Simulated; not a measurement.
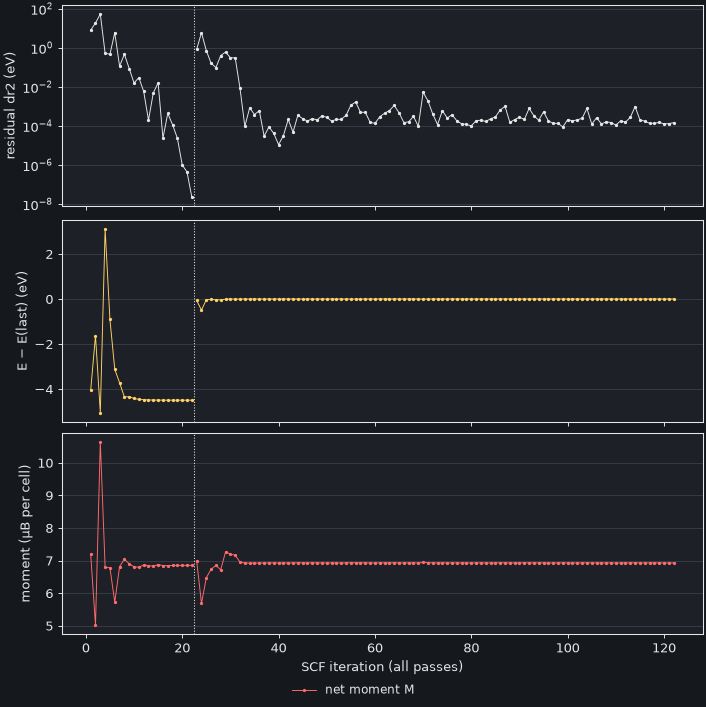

The plot shows the SCF iterations of a calculation: density residual dr2, Harris–Foulkes energy less its last value, magnetic moments. Each stretch between dotted lines is the SCF of one geometry step of a relaxation. dr2 is the charge part; the magnetisation has a residual of its own.

HoAg (4 atoms in the cell), run with an electronic-structure code.

```
crystal:
  lattice:
    - [7.31090409, 0.0, 0.0]
    - [0.0, 3.65545204, 0.0]
    - [0.0, 0.0, 3.65545204]
  atoms:
    - { symbol: Ag, position: [0.0, 0.0, 0.0] }
    - { symbol: Ag, position: [0.5, 0.0, 0.0] }
    - { symbol: Ho, position: [0.25, 0.5, 0.5], spin: 3.5 }
    - { symbol: Ho, position: [0.75, 0.5, 0.5], spin: 3.5 }
kpoints:
  mp_grid: { grid: [3, 5, 5], shift: [0, 0, 0] }
magnetization:
  spin_polarized: true
scf:
  occupations: { method: tetrahedron_uncorrected }
hamiltonian:
  pseudopotentials: { kind: paw }
  xc: pbe
basis:
  ecutwfc: "250 eV"
output:
  forces: true
  stress: true
  eigenvalues: true
  write_density: true
  write_potential: true
  elf: true
  volumetric_format: npy
relax:
  max_steps: 40
  cell: {}
```

Run as:
```bash
dft run input.yaml --threads 1 --pin off --max-ram 2560MiB --backend cpu --events-out ev --progress --plain --runs-dir out
```

Question: Did the calculation converge?

Answer: It did not converge: it stopped after 122 iterations in all. There are 2 passes, of 22 and 100 iterations. In pass 2 (steps counted along the axis), after 6 sharp jumps up on the way, the residual stalls around 2 × 10⁻⁴ from about step 100 on. The program keeps the magnetisation out of the quasi-Newton mixer until iteration 13 and then restarts the mixer with it.

Question: What happens to the magnetisation?

Answer: The net moment goes from 7.2 to 6.9 μB per cell, with excursions between 5.0 and 10.6 on the way, though in an unconverged run this needn't be final.

The run behind this (4 atoms in its input) lasted 18 s of wall time on one thread of Intel Xeon 6975P-C (Granite Rapids), with a peak memory of 0.39 GiB. The host was shared with other jobs. The program was a development build.
